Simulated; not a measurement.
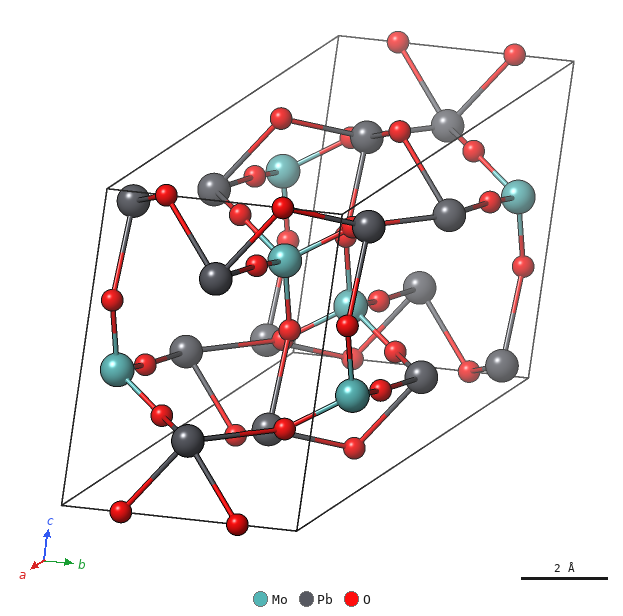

The image is a ball-and-stick drawing of a crystal, viewed slightly off an axis. The edges of the conventional unit cell are marked.

Pairs joined by sticks: Mo–O up to 2.24 Å, O–Pb up to 2.76 Å (cut-off distances).

The composition is MoPb$_{2}$O$_{5}$.

What does the coordination shell of Mo look like?

Answer. Four O in a tetrahedral arrangement at about 1.8 Å.

What is the topology of the bonding, in broad terms?

Answer. The bonds build a three-dimensional framework.

The model was built from a structure listed in the Materials Project. It is drawn as it came out of a relaxation with DFT, PBE, plane waves, PAW.

Timing: the PBE relaxation behind this (16 atoms in its input) took 46 s (wall time) on one NVIDIA H100 GPU, with 2 threads of AMD EPYC 7R13 (Zen 3). The host was shared, so the time is rough. The program was a development build.
